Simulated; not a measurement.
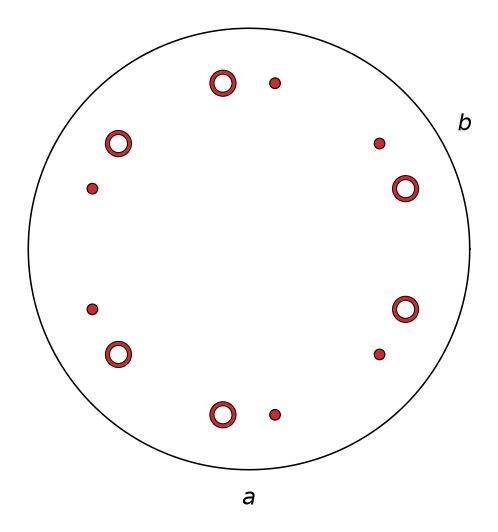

Stereographic projection: filled dots lie in the upper hemisphere, open rings in the lower. The c axis points at the viewer. The poles are all faces of one general form. Computed from the symmetry operations of a computed or model structure of composition Ba2NCl.

Identify the point group and its elements.

Answer. -3m (D3d), order 12, trigonal system: one threefold axis, three twofold axes, three mirror planes, an inversion centre.

Which physical properties does it allow?

Answer. It is centrosymmetric, so neither piezoelectric nor pyroelectric; it is not chiral.

The PBEsol cell relaxation behind this (4 atoms in its input) took 50 s of wall time on 4 threads of Arm Neoverse V1, with a peak memory of 0.69 GiB. The host was shared, and the program was a development build.
